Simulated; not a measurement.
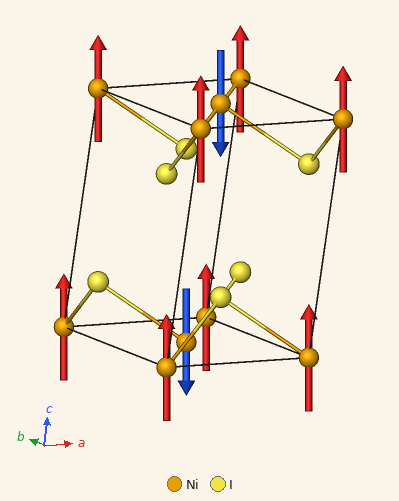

Shown here is a ball-and-stick view of the crystal, taken slightly off an axis. Thin lines show the cell (the run's own, in a reduced setting), with boundary atoms drawn in all their periodic places. Arrows are the site magnetic moments above 0.25 μB (those induced on non-metal atoms are left out); longer means larger, and red and blue are up and down (without spin-orbit coupling the axis itself is arbitrary).

This is the state reached for NiI$_{2}$. Level of theory: DFT PBE, scalar-relativistic, plane waves, PAW. Settings were plane waves up to 420 eV, k-points about 0.32 Å⁻¹ apart, Gaussian smearing of 0.05 eV, collinear spins.

Characterise the magnetic order.

Answer. Antiferromagnetic (within this cell). Site moments: 1 Ni +1.2 μB and 1 Ni −1.2 μB. The net spin moment of the whole cell is 0.0 μB.

The model was built from a structure as deposited in the Crystallography Open Database. Earlier steps of the study may have refined or changed the cell and positions. An electronic-structure calculation with the program was run on it.

Timing: the PBE single point behind this (6 atoms in its input) took 2.5 min (wall time) on 4 threads of Intel Xeon at 2.5 GHz (Skylake/Cascade Lake), with a peak memory of 2.4 GiB. Command: `dft run input.yaml --threads 4 --pin off --max-ram 9216MiB --backend cpu --events-out ev --progress --plain --runs-dir out`. The host was shared, and the program was a development build.
